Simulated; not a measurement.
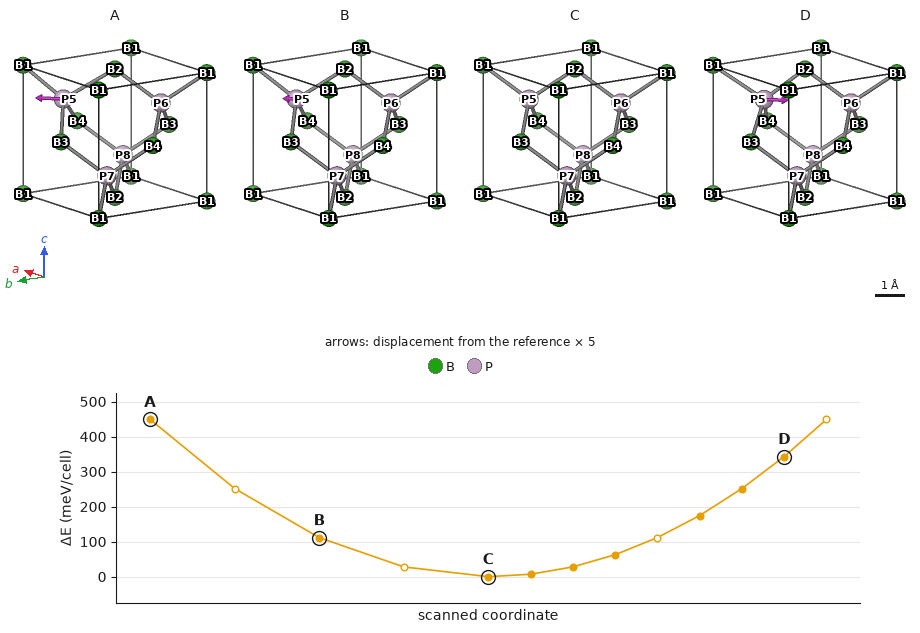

A scan of crystalline BP (F-43m) along one coordinate. Hollow markers are points alike by symmetry, not computed again. A ball-and-stick model of the cell of the calculation, seen from a free direction. Purple arrows: displacements from the reference.

These are results of an electronic-structure code, DFT PBE, scalar-relativistic, plane waves, PAW, not measurements. (plane-wave cutoff 420 eV; k-point mesh 6 × 6 × 6; occupations gaussian; smearing width 0.05 eV; no spin polarisation). Energies (free energies at the smearing named) are counted from the relaxed crystal.

Which coordinate changes from frame to frame?

P5 (one in each cell of 8 atoms) is moved towards the nearest copy of atom 6 (P) at 3.216 Å, all else fixed. In the frames the displacement is −0.20 Å (A), −0.10 Å (B), 0.00 Å (C), 0.175 Å (D). Of the computed points the lowest is at the displacement 0.00 Å, 0 meV/cell. The end points stand at 449 meV/cell (−0.20 Å) and 449 meV/cell (0.20 Å). The curvature at zero is about 22 eV/Å². The well is symmetric. At the highest point the shortest interatomic distance is 1.81 Å, against 1.97 Å in the reference. The distortion takes the space group from F-43m to Cm.

Run times: 9 of the runs behind this (PBE single point; inputs of 8 atoms) took 5.2 to 18 s of wall time each (median 13 s), on one thread of Arm Neoverse V2. Launch command: `dft run input.yaml --threads 1 --pin off --max-ram 2560MiB --backend cpu --events-out ev --progress --plain --runs-dir out`. The hosts were shared with other jobs. The program was a development build.
